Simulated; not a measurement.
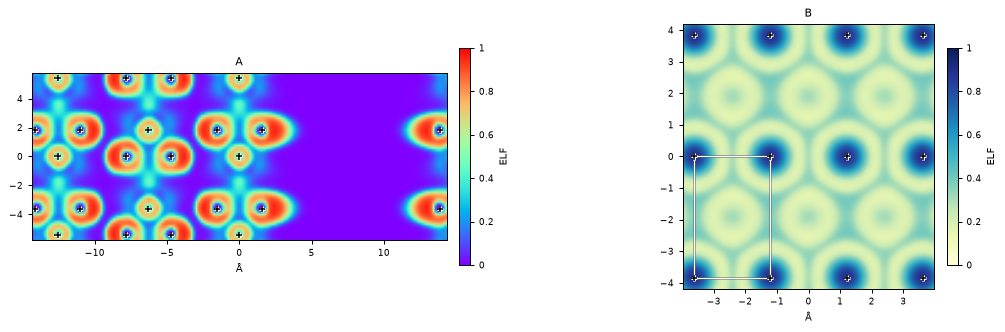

The ELF of 2 systems, each on a plane through atoms (crosses mark nuclei in the plane).

These are results of an electronic-structure code, Kohn-Sham DFT of a periodic cell, PBEsol, built-in PAW, not measurements.

System 1: MoS₂, the (110) plane of the conventional cell. Space group P-6m2; a cell that goes back to a database of computed crystals (as listed there, or changed since), not necessarily the ambient phase.

```
CELL_PARAMETERS angstrom
3.14074 0.00000 0.00000
-1.57037 2.71996 0.00000
0.00000 0.00000 28.01389
ATOMIC_POSITIONS crystal
Mo 0.33333 0.66667 0.22444
Mo 0.33333 0.66667 0.77556
Mo 0.66667 0.33333 0.00000
S 0.66667 0.33333 0.16878
S 0.66667 0.33333 0.71994
S 0.33333 0.66667 0.94434
S 0.66667 0.33333 0.28006
S 0.66667 0.33333 0.83122
S 0.33333 0.66667 0.05566
```

System 2: Fe, the (100) plane of the conventional cell. Space group P6₃/mmc; a cell that goes back to a database of computed crystals (as listed there, or changed since), not necessarily the ambient phase; computed pressure about 2 GPa in this cell; the program warned that a starting moment wasn't kept; spin-polarised, but the moments vanished.

```
CELL_PARAMETERS angstrom
2.42229 0.00000 0.00000
-1.21115 2.09777 0.00000
0.00000 0.00000 3.83813
ATOMIC_POSITIONS crystal
Fe 0.66667 0.33333 0.75000
Fe 0.33333 0.66667 0.25000
```

Match each panel to its system.

Panel A is system 1, MoS₂: the plane holds Mo and S. Mo–S (2.39 Å): the ELF peaks at about 0.85 in the valence shell of S, 0.8 Å from its nucleus, and is about 0.45 at the midpoint. Panel B is system 2, Fe: the plane holds Fe. Fe–Fe (2.42 Å): the ELF is about 0.30 at the midpoint: no shared electron pair shows on this line.

Of two timed runs behind this (PBEsol cell relaxation; inputs of 2 to 9 atoms), the shorter needed 15 s of wall time and the longer 32 s, on 2 to 4 threads of Arm Neoverse V1. Launch command of the longer: `dft run input.yaml --threads 4 --pin off --max-ram 11264MiB --backend cpu --events-out ev --progress --plain --runs-dir out`. The hosts were shared, and the program was a development build.
